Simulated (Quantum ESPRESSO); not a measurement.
# A series of single points on SiO2

System: SiO2 (12 atoms in the cell).
Method: Kohn-Sham DFT of a periodic cell, PBE, SSSP 1.3 efficiency PBE, no spin polarisation (Quantum ESPRESSO 7.5).

The 7 runs differ only in the geometry, by an even scaling of the cell at fixed fractional positions. The structure derives from an entry of the Crystallography Open Database.

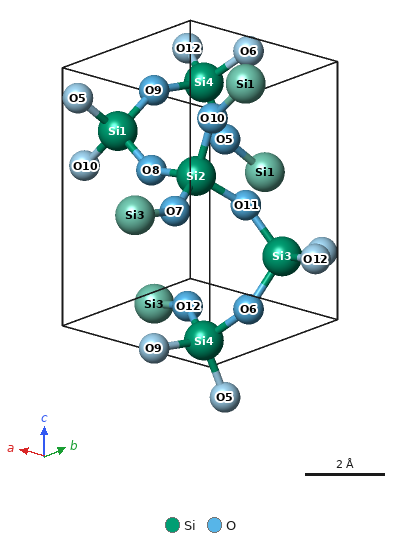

Figure 1. The structure of run 4 (ball-and-stick view of the cell of the calculation, seen at an oblique angle; neighbours outside the cell are drawn fainter; atoms are numbered from 1 in the order of the input).

## Input file of run 4
```
&CONTROL
  calculation = 'scf'
  prefix = 'pwscf'
  outdir = './tmp'
  pseudo_dir = './pseudo'
  tprnfor = .true.
  tstress = .true.
  disk_io = 'low'
/
&SYSTEM
  ibrav = 0
  nat = 12
  ntyp = 2
  ecutwfc = 55
  ecutrho = 440
  nbnd = 43
  occupations = 'smearing'
  smearing = 'fd'
  degauss = 0.00367493
/
&ELECTRONS
  conv_thr = 2.4d-09
  electron_maxstep = 120
  mixing_beta = 0.5
/
ATOMIC_SPECIES
Si    28.0850 Si.pbe-n-rrkjus_psl.1.0.0.UPF
O     15.9990 O.pbe-n-kjpaw_psl.0.1.UPF
CELL_PARAMETERS angstrom
   4.9820000000    0.0000000000    0.0000000000
   0.0000000000    4.9820000000    0.0000000000
   0.0000000000    0.0000000000    6.9630000000
ATOMIC_POSITIONS crystal
Si     0.7989700000    0.2010300000    0.7500000000
Si     0.7010300000    0.7010300000    0.5000000000
Si     0.2010300000    0.7989700000    0.2500000000
Si     0.2989700000    0.2989700000    0.0000000000
O      0.1034700000    0.2398900000    0.8218700000
O      0.2601100000    0.6034700000    0.0718700000
O      0.8965300000    0.7601100000    0.3218700000
O      0.7398900000    0.3965300000    0.5718700000
O      0.6034700000    0.2601100000    0.9281300000
O      0.7601100000    0.8965300000    0.6781300000
O      0.3965300000    0.7398900000    0.4281300000
O      0.2398900000    0.1034700000    0.1781300000
K_POINTS automatic
6 6 4 0 0 0
```

## File pp_density.in of run 4
```
&INPUTPP
  prefix = 'pwscf'
  outdir = './tmp'
  filplot = 'density.dat'
  plot_num = 0
/
&PLOT
  nfile = 1
  filepp(1) = 'density.dat'
  iflag = 3
  output_format = 6
  fileout = 'density.cube'
/
```

## File pp_potential.in of run 4
```
&INPUTPP
  prefix = 'pwscf'
  outdir = './tmp'
  filplot = 'potential.dat'
  plot_num = 11
/
&PLOT
  nfile = 1
  filepp(1) = 'potential.dat'
  iflag = 3
  output_format = 6
  fileout = 'potential.cube'
/
```

Command:
```bash
OMP_NUM_THREADS=1 mpirun -n 2 pw.x -nk 2 -in pw.in > pw.out
OMP_NUM_THREADS=1 mpirun -n 1 pp.x -in pp_density.in > pp_density.out
OMP_NUM_THREADS=1 mpirun -n 1 pp.x -in pp_potential.in > pp_potential.out
```

Run 3 has the same physical settings and fractional positions; its lattice vectors (Å) are:
```
   4.948563    0.000000    0.000000
   0.000000    4.948563    0.000000
   0.000000    0.000000    6.916267
```

## Results, with one run withheld

```csv
run,volume per atom (Å³),"free energy per atom, from the lowest run given (meV)",pressure (GPa),gap on the mesh (eV)
1,13.538,82.93,19.80,6.07
2,13.826,51.38,14.99,5.98
3,14.114,?,?,?
4,14.402,12.17,6.72,5.77
5,14.690,3.03,3.16,5.65
6,14.978,0.00,−0.08,5.53
7,15.266,2.51,−3.00,5.40
```

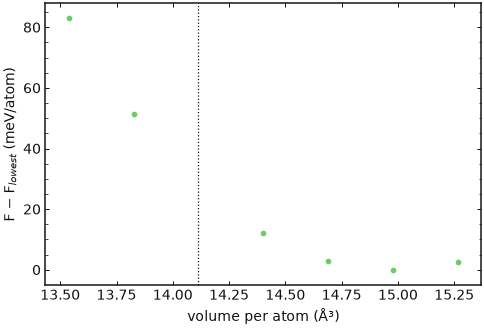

Figure 2. Free energy per atom of the runs given; the dotted line marks run 3.

What should run 3 give?

A cubic polynomial in V^(−2/3) (the Birch–Murnaghan form), fitted to the 6 runs given, misses them by under 0.01 meV per atom. With x = V^(−2/3) − 0.16873 Å⁻², it reads F = 11.071 + 5251.4 x + 6.2321e+05 x² + 1.5002e+05 x³ (meV per atom). At run 3 it gives 28.05 meV per atom, and the run itself gives 28.05. The slope of the fit gives a pressure −dF/dV of 10.84 GPa there, and the run prints 10.65 GPa. The two needn't agree exactly: the fit is approximate, and the printed stress is taken on a finite basis. The fit has its minimum at 14.987 Å³ per atom, where V d²F/dV² gives 160 GPa. Cell shape and fractional positions are held, so this is the stiffness under even scaling; the relaxed bulk modulus wasn't computed. The gap on the mesh goes, without turning, from 6.07 eV in run 1 to 5.40 eV in run 7; run 3 has 5.87 eV. These are gaps of this functional on this mesh, which can miss the band edges; they aren't the measured gap.

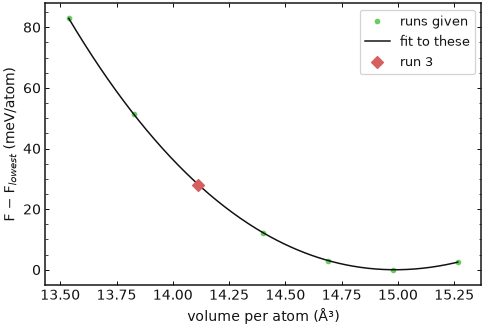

Figure 3. The fit and the withheld run.

## Some lines of the output (run 3)
```
[...]
     total energy              =    -380.26379828 Ry
     total energy              =    -380.28061163 Ry
     total energy              =    -380.28768823 Ry
     total energy              =    -380.28799094 Ry
     total energy              =    -380.28879117 Ry
     total energy              =    -380.28876224 Ry
     total energy              =    -380.28877606 Ry
     total energy              =    -380.28877634 Ry
     total energy              =    -380.28877633 Ry
     the Fermi energy is     5.7269 ev
!    total energy              =    -380.28877634 Ry
     The total energy is F=E-TS. E is the sum of the following terms:
     Computing stress (Cartesian axis) and pressure
          total   stress  (Ry/bohr**3)                   (kbar)     P=      106.52
```

Run times: 7 timed runs behind this (PBE single point; inputs of 12 atoms) needed 1.8 to 2.2 min of wall time each (median 2 min), on 2 MPI ranks of Arm Neoverse V2. The hosts were shared with other jobs.
